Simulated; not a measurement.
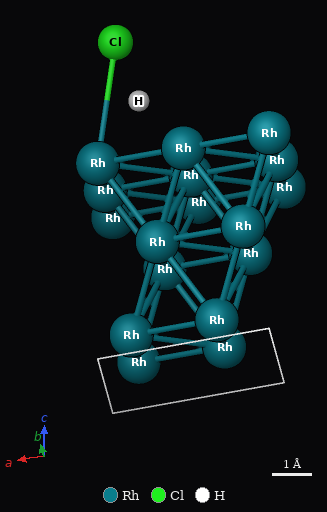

Starting structure of a slab of composition HRh₁₂Cl (cut from the Fm-3m phase). Style: ball-and-stick. Shown: the cell of the calculation, outlined in the plane, without the vacuum, from a free direction.

Case: 1 HCl a cell, tilted, over a hollow Rh-Rh-Rh site. The slab is the (1 1 1) face of Rh with HCl on it. 4 atoms are held fixed.

Computed with DFT PBE, scalar-relativistic, plane waves, PAW.

The input:
```yaml
crystal:
  lattice:
    - [5.4163401145, 0.0, 0.0]
    - [-2.7081700572, 4.6906881347, 0.0]
    - [0.0, 0.0, 22.8602231846]
  atoms:
    - { symbol: Rh, position: [0.3333333333, 0.1666666667, 0.3499528388] }
    - { symbol: Rh, position: [0.3333333333, 0.6666666667, 0.3499528388] }
    - { symbol: Rh, position: [0.8333333333, 0.1666666667, 0.3499528388] }
    - { symbol: Rh, position: [0.8333333333, 0.6666666667, 0.3499528388] }
    - { symbol: Rh, position: [0.6666666667, 0.3333333333, 0.4440818408] }
    - { symbol: Rh, position: [0.6666666667, 0.8333333333, 0.4440818408] }
    - { symbol: Rh, position: [0.1666666667, 0.3333333333, 0.4440818408] }
    - { symbol: Rh, position: [0.1666666667, 0.8333333333, 0.4440818408] }
    - { symbol: Rh, position: [0.0, 0.5, 0.5381863366] }
    - { symbol: Rh, position: [0.0, 0.0, 0.5381863366] }
    - { symbol: Rh, position: [0.5, 0.5, 0.5381863366] }
    - { symbol: Rh, position: [0.5, 0.0, 0.5381863366] }
    - { symbol: Cl, position: [0.8977961876, -0.0166006377, 0.6789461172] }
    - { symbol: H, position: [0.8333333333, 0.1666666667, 0.6597949481] }
basis:
  ecutwfc: 420
kpoints:
  mp_grid: { grid: [4, 4, 1] }
hamiltonian:
  xc: pbe
scf:
  occupations: { method: gaussian, width: 0.1 }
output:
  forces: true
  eigenvalues: true
  write_density: true
  write_potential: true
  elf: true
  volumetric_format: npy
relax:
  adjacent_minimum: "off"
  f_tol: 0.04
  max_steps: 100
  constraints: [{ sites: [0, 1, 2, 3] }]
efield:
  axis: 3
  dipole_correction: true
  ramp_width: 0.04
```

Launched with:
```bash
dft run input.yaml --threads 4 --pin off --max-ram 10240MiB --backend cpu --events-out ev --progress --plain --runs-dir out
```

What does the optimiser find from here?

Over 26 accepted moves (27 points after the start) the energy falls by 1.217 eV per cell of the calculation. The largest force component goes from 0.32 to 0.011 eV/Å. The line search rejected the trial step at point 25 of the run, counted from 0. The atom that moves furthest is Cl13 (2.40 Å at 59° to the normal (−c side)). Largest moves by element: Cl 2.40 Å, H 1.83 Å, Rh 0.11 Å. The cell doesn't change. Among the contacts that change: Rh12–Cl13 4.551 → 2.477 Å, Rh11–Cl13 4.438 → 2.484 Å, Cl13–H14 1.283 → 2.897 Å, Rh10–H14 3.190 → 1.824 Å. New bonds form, among them: Rh12–H14 (3.19 → 1.82 Å), Rh9–H14 (3.19 → 1.83 Å). Bonds break, among them: Cl13–H14 (1.28 → 2.90 Å).

Step by step:

```csv
step,"E − E(0), meV/atom","largest force component, eV/Å",note
0,0.00,0.3183,
1,-0.32,0.5687,
2,-2.04,0.2041,
3,-3.01,0.1307,
4,-3.87,0.2934,
5,-4.47,0.3342,
6,-5.10,0.1024,
7,-5.95,0.1509,
8,-6.61,0.1894,
9,-7.55,0.2423,
10,-9.04,0.3310,
11,-11.50,0.4086,
12,-17.41,0.5648,
13,-23.24,0.8291,
14,-32.82,0.3470,
15,-39.54,0.3184,
16,-48.06,0.3093,
17,-57.57,0.3377,
18,-67.19,0.3827,
19,-75.72,0.4193,
20,-80.47,0.1583,
21,-81.44,0.0512,
22,-82.62,0.0997,
23,-84.72,0.1414,
24,-86.70,0.0682,
25,-86.56,0.1016,rejected
26,-86.88,0.0486,
27,-86.89,0.0106,
```

After the run, drawn alike:

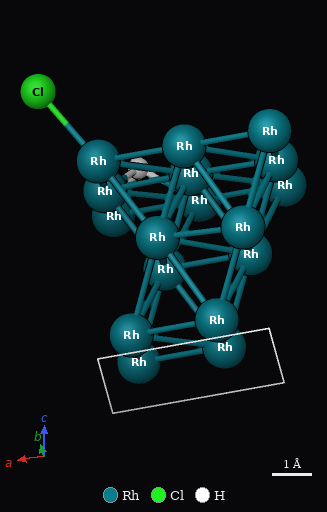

Limits of the set-up: the periodic images lie only 5.4 Å apart, so the values are limited by the cell's size.

Run time: the PBE relaxation behind this (14 atoms in its input) needed 5.1 min on 4 threads of Intel Xeon 6975P-C (Granite Rapids), with a peak memory of 2 GiB. The host was shared, so the time is rough. The program was a development build.
